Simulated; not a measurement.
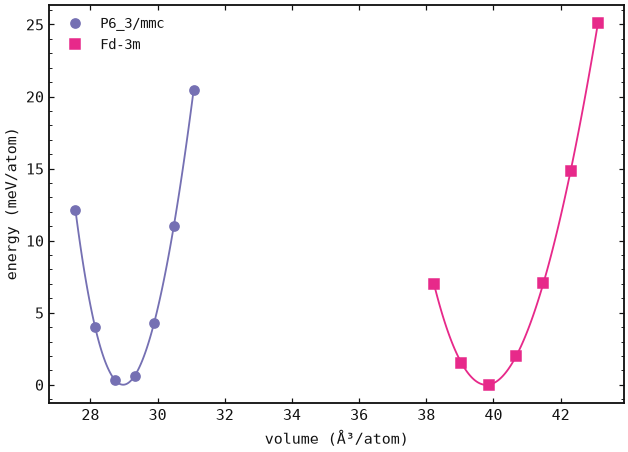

Figure. Energy against volume, with one curve for each structure, for Pb. Each energy curve has its own zero, so the curves don't rank the structures.

Settings that differ: P6_3/mmc: k mesh 9×9×5; Fd-3m: k mesh 7×7×7.

The fitted equilibrium volumes, smallest first, are P6_3/mmc 28.975, Fd-3m 39.790 Å³/atom. The fitted bulk moduli, smallest first, are Fd-3m 33.9, P6_3/mmc 50.1 GPa.

Computed with an electronic-structure code: plane-wave DFT, no spin polarisation; energies at scaled volumes of the given cell, shape and fractions fixed, counted from the fit's minimum, third-order Birch-Murnaghan fit. Level: LDA.

```csv
setting,value
occupations,Fermi–Dirac
smearing width,0.05 eV
potentials,built-in PAW
wave cutoff,420 eV
density cutoff,1680 eV
```

Limits of the calculation: spin-orbit coupling left out, heavy elements; the atomic fractions, and in a volume scan the shape, are frozen while scaling, which makes layered, chain and framework solids too stiff.

Cost: of two timed runs behind this (LDA equation of state; inputs of 2 atoms), the shorter needed 11 s of wall time and the longer 15 s, on 2 threads of Intel Xeon at 2.5 GHz (Skylake/Cascade Lake) or Intel Xeon at 2.7 GHz. The hosts were shared with other jobs. The program was a development build.
